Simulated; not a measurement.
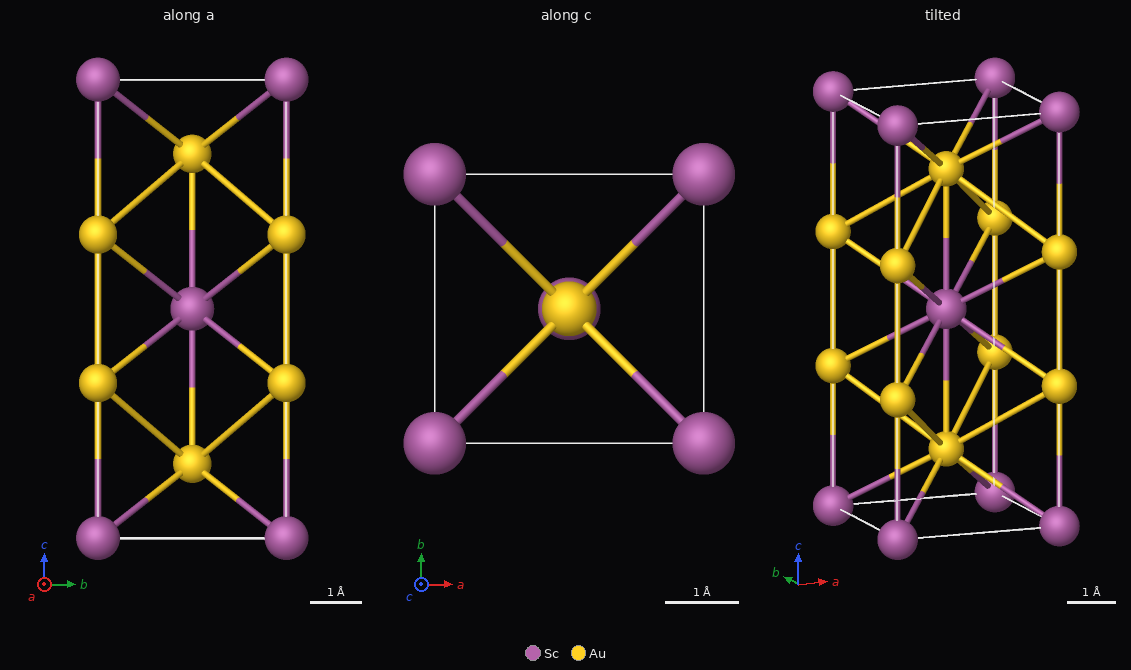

This ball-and-stick model is shown along the a axis, along the c axis and slightly off an axis. Thin lines show the conventional unit cell, with boundary atoms drawn in all their periodic places.

Bond cut-offs: Au–Au up to 3.27 Å, Au–Sc up to 3.36 Å (cut-off distances).

Formula?

ScAu$_{2}$. The cell holds 2 Sc, 4 Au, counting shared atoms by their share.

Which of the Bravais lattices applies?

Body-centred tetragonal.

Space group?

I4/mmm (No. 139), with Sc on 2a and Au on 4e.

What is Sc bonded to?

Each Sc has ten Au at about 3.0 Å.

How far does the bonding extend?

The bonds build a three-dimensional framework.

Its origin is a structure listed in the Materials Project. It was relaxed at fixed volume with the program, DFT PBE, scalar-relativistic, plane waves, PAW.

At this level of theory the cell isn't at rest (stretched, at -9 GPa), so its distances can differ from those at equilibrium, the more so the softer the solid.

The PBE fixed-volume relaxation behind this (3 atoms in its input) took 97 s of wall time on one thread of Intel Xeon Platinum 8375C (Ice Lake). The host was shared with other jobs. The program was a development build.
